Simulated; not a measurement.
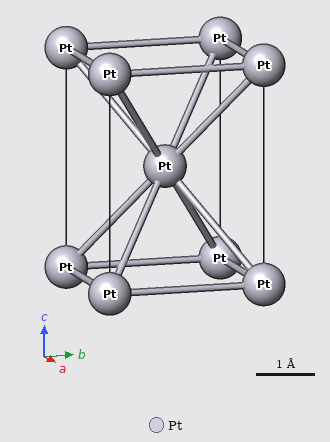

*The input geometry (ball-and-stick view of the reduced cell, seen slightly off an axis).*

Near neighbours in the crystal (not all of them lie inside the picture): Pt has 12 Pt at 2.72 to 2.83 Å.

## Run report: Pt, single-point calculation

System: Pt (2 atoms in the cell).
Method: DFT, PBE, plane waves, PAW, no spin polarisation.

The structure derives from a Materials Project entry. Some settings of this run were made unusual or wrong on purpose.

## What the program printed
```
Engine: dft, x86_64-unknown-linux-gnu
Pseudopotentials: kind: paw
Pseudopotential: Pt, paw, valence charge 18, recommended cutoff 420 eV (normal), Pt.paw
Functional definition: PBE
  parameter kappa = 0.804
  parameter beta = 0.06672455060314922
  exchange = pbe_x(kappa = kappa, mu = beta*pi^2/3)
  correlation = pbe_c(beta = beta)
Crystal: 2 atoms, lattice volume = 30.642 Å³
Basis set: ecut = 420 eV, 597 PW (Γ), exchange–correlation on 54×54×40 points (8 copies of the dense FFT grid, shifted against one another)
Bands: 22, of which v1, the nominal top of the filled ones, is band 18 counted from 1 (17 counted from 0)
Symmetry: 8 space group operations
Space group: C2/m (ITA 12), of the structure as read, at distance tolerance 3.1e-5 Å
k-points: 385 of 1377
Non-local potential: Pt, projectors of the file, l = 0: 3, l = 1: 2, l = 2: 2, l = 3: 1
PAW form: soft (Blöchl's): semilocal exchange-correlation on the pseudo side does not see the compensation charge
PAW one-centre angular grid: Pt, 590 points (default); XC on 64 Gauss nodes
Initial density: superposition of atomic densities (neutral atoms: chi_scale 0, normalization atom), corrected by the library's trained network
Initial wavefunctions: pseudopotential atomic-orbital guess
Functional: x = pbe(κ = 0.804, μ = 0.2195149727645171), c = pbe(β = 0.06672455060314922)
SCF iter   1: F=—  HF=-25045.984541 eV  |F-HF|=—  |Δ(HF+E_count)|=         —  Δρ=3.39e-3  dr2=6.80e-4  ethr=1.77e-3  ⟨swp⟩=5.0  Hψ=32587  notcnv=0
SCF iter   2: F=—  HF=-25045.987289 eV  |F-HF|=—  |Δ(HF+E_count)|=   2.75e-3  Δρ=9.61e-4  dr2=1.19e-4  ethr=1.89e-6  ⟨swp⟩=2.2  Hψ=18494  notcnv=0  κ⁻¹=1.0e0(r=1)
SCF iter   3: F=—  HF=-25045.987246 eV  |F-HF|=—  |Δ(HF+E_count)|=   4.30e-5  Δρ=1.98e-4  dr2=5.77e-6  ethr=3.31e-7  ⟨swp⟩=2.1  Hψ=14157  notcnv=0  κ⁻¹=1.0e0(r=1)
SCF iter   4: F=—  HF=-25045.987240 eV  |F-HF|=—  |Δ(HF+E_count)|=   5.32e-6  Δρ=2.19e-5  dr2=1.26e-7  ethr=1.60e-8  ⟨swp⟩=2.7  Hψ=16049  notcnv=0  κ⁻¹=1.0e0(r=1)
SCF iter   5: F=—  HF=-25045.987240 eV  |F-HF|=—  |Δ(HF+E_count)|=   2.74e-8  Δρ=2.64e-5  dr2=1.99e-7  ethr=2.78e-10  ⟨swp⟩=5.0  Hψ=34681  notcnv=0  κ⁻¹=1.0e0(r=1)
SCF iter   6: F=-25045.987240 eV  HF=-25045.987240 eV  |F-HF|=4.26e-10  |Δ(HF+E_count)|=   6.90e-8  Δρ=2.11e-6  dr2=6.42e-10  ethr=2.78e-10  ⟨swp⟩=2.1  Hψ=30929  notcnv=0
SCF 1 converged in 6 iterations: F = -25045.987240 eV  dr2 = 6.42e-10
  greatest PAW one-centre occupation: 1.000 electrons in one spin orbital (limit 2), on the Pt atom at site 1 (counted from 0), in its partial waves of l = 0
SCF converged after 6 iterations
Stability not checked: this state was not tested for a lower state beside it, because the mixer in use, unlike msr1, does not test its closes by its own steps (another_mixer; see scf.mixing.algorithm and scf.lower_state_search)
Free energy (F): -25045.987240 eV
Harris-Foulkes:  -25045.987240 eV  (|F-HF|=4.26e-10)
Internal energy: -25045.967896 eV  (E = F + TS)
E sigma→0 (E₀):  -25045.977568 eV
Entropy (-TS):   -0.019344 eV (-9.672 meV/atom)
Fermi energy:    22.893886 eV
--- Per-component energies (eV) ---
  E_band       = -271.245019
  E_kinetic    = 1275.844273
  E_local      = -2965.843249  (includes V_loc(G=0)·N_el)
  E_nonlocal   = 399.695369
  E_hartree    = 1101.021244
  E_xc         = -523.873022
  E_vxc        = -606.114382  (∫ρ·V_xc dr)
  E_paw        = -18907.982922  (= ΣΔE_a)
  E_vpaw       = -576.869720  (= ΣTr[D̂ρ^β])
  E_aug_tail   = 0.000400  (compensation charges beyond the density's cutoff)
  E_ewald      = -5424.829990
  E_smearing   = -0.019344  (= −TS)
  E_closure    = -0.000000  (closes the sum)
  Σ components = -25045.987240   (vs F -25045.987240, Δ=0.00e0)
--- Forces (eV/Å), atoms counted from 1 ---
  atom   1  Pt     0.00000000    -0.00000000    -0.00000000
  atom   2  Pt    -0.00000000    -0.00000000    -0.00000000
  max |Σ_I F_I| component: 3.79e-29 eV/Å
--- Stress (GPa, compression-positive) ---
        9.298933      -0.000000       0.031733
       -0.000000       9.318050       0.000000
        0.031733       0.000000      -0.027095
  P = ⅓ Tr σ = 6.1966 GPa (61.966 kbar)
--- Band table (eV; the first three rows and the last of 385) ---
  k-point 0: bands = ["-75.5212", "-75.4753", "-29.9598", "-29.7554", "-29.6828", "-29.5411", "-29.5183", "-29.5172", "12.8628", "16.0285", "16.4857", "18.6650", "19.5307", "19.5321", "20.7764", "21.8059", "22.8333", "23.0170", "23.7965", "25.2005", "32.3009", "33.6569"]
  k-point 1: bands = ["-75.5201", "-75.4753", "-29.9530", "-29.7624", "-29.6830", "-29.5550", "-29.5227", "-29.5216", "13.0292", "16.1423", "16.6013", "18.5718", "19.6220", "19.6234", "20.6523", "21.8428", "22.2423", "22.6108", "23.7967", "26.0605", "31.8604", "33.9283"]
  k-point 2: bands = ["-75.5168", "-75.4753", "-29.9336", "-29.7822", "-29.6836", "-29.5946", "-29.5354", "-29.5343", "13.5138", "16.4573", "16.9456", "18.3142", "19.8923", "19.8937", "20.3203", "20.9953", "21.9495", "22.0300", "23.7972", "27.5532", "31.2776", "33.4033"]
  k-point 384: bands = ["-75.4918", "-75.4894", "-29.9570", "-29.9427", "-29.6428", "-29.6267", "-29.5668", "-29.5529", "15.8514", "16.0530", "18.7156", "18.8083", "19.6812", "19.7062", "20.7459", "20.7690", "22.3475", "22.6877", "23.4626", "24.4597", "29.3151", "30.4700"]
```

The run was set up as follows.

## Input file
```yaml
crystal:
  lattice:
    - [3.8482931297, 0.0, 0.0012156916]
    - [0.0, 3.8482933217, 0.0]
    - [-1.9234955393, 0.0, 2.0685215792]
  atoms:
    - { symbol: Pt, position: [0.0, 0.0, 0.0] }
    - { symbol: Pt, position: [0.5, 0.5, 0.0] }
basis:
  ecutwfc: 420
kpoints:
  mp_grid: { grid: [9, 9, 17] }
hamiltonian:
  xc: pbe
scf:
  occupations: { method: gaussian, width: 0.1 }
  mixing: { algorithm: broyden, beta: 1.0, ndim: 1, preconditioner: none }
  max_iter: 80
output:
  forces: true
  eigenvalues: true
  stress: true
```

Run as:
```bash
dft run input.yaml --threads 4 --pin off --max-ram 8192MiB --backend cpu --events-out ev --progress --plain --runs-dir out
```

## Outcome

```csv
quantity,value
outcome,converged
space group (tolerance 0.01 Å),I4/mmm (139)
electrons treated,36
free energy,−25045.9872 eV
Fermi energy,22.894 eV
gap on the k-point mesh,none (metallic)
pressure,6.20 GPa
largest force (length of the vector),under 0.001 eV/Å
hardware,"4 threads of Intel Xeon @ 2.90GHz (Ice Lake), 192 GiB of memory available, shared host"
wall time,3.4 s (CPU time 12 s)
peak memory,0.53 GiB
```

## Remarks

A setting was made wrong on purpose: mixing far too strong (`scf.mixing`). It hardly changed the energy here: the run converged to that of the sound run within 1 meV per atom.
